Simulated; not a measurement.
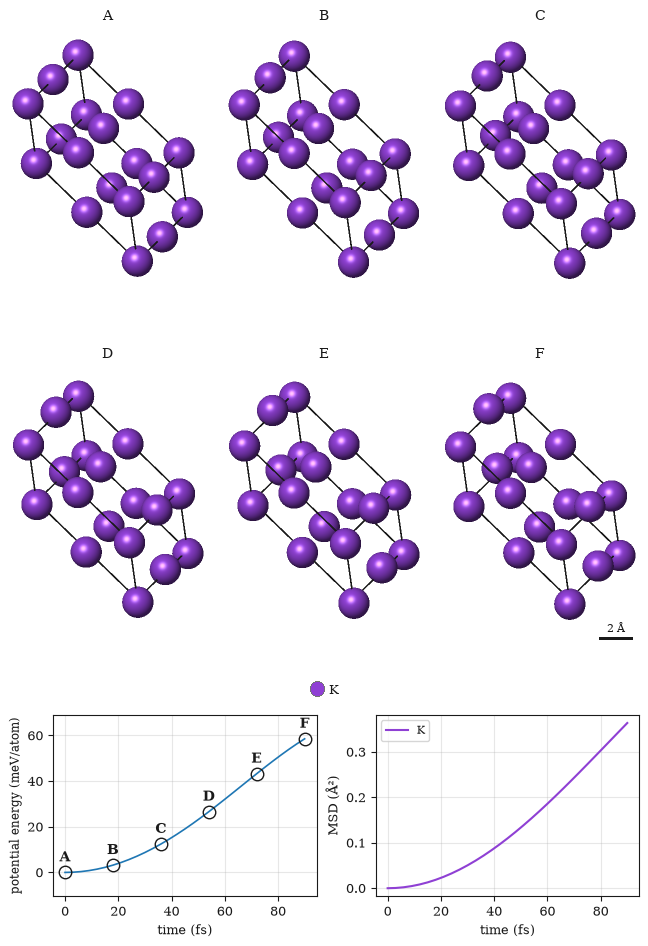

Molecular dynamics of a 4-atom cell of K (set up in Im-3m), 90 fs long. Frames (A at 0 fs, B at 18 fs, C at 36 fs, D at 54 fs, E at 72 fs, F at 90 fs) and the history of the run. Style: spheres-only. Shown: the simulation cell, slightly off an axis.

The calculation used DFT, r2SCAN, PAW with the program's default frozen-core files, scalar-relativistic. Settings: plane-wave cutoff 500 eV; k-point mesh 3 × 3 × 5; Fermi-Dirac smearing 0.08 eV; constant energy (NVE); velocities drawn for 1200 K; time step 3 fs.

Q: What do the frames and curves show?

A: Over the second half the temperature averages 798 K (spread ±128 K). The potential energy still changes at the end, so equilibrium isn't shown. The potential energy in the second half lies on average 39.0 meV per atom above the first frame. The mean pressure there is 0.2 GPa. In the second half of the run the atoms are, in the root-mean-square, this far from where they began (common drift taken out): K 0.48 Å. The run lasts only 90 fs, too short to tell vibration from diffusion. The total energy stays between 0 and 0.02 meV per atom of its start. A straight-line fit has a slope that amounts to +0.019 meV per atom over 90 fs (under 0.1 % of the mean kinetic energy), and the ripple about it is under 0.1 % of the kinetic energy's fluctuation. With a drift under 2 % and a ripple under 7 %, the integration is accurate.

The run behind this (4 atoms in its input) took 13 min of wall time on 2 threads of Intel Xeon Platinum 8259CL (Skylake/Cascade Lake). Launch command: `dft run input.yaml --threads 2 --pin off --max-ram 4096MiB --backend cpu --events-out ev --progress --plain --runs-dir out`. The host was shared, so the time is rough. The program was a development build.
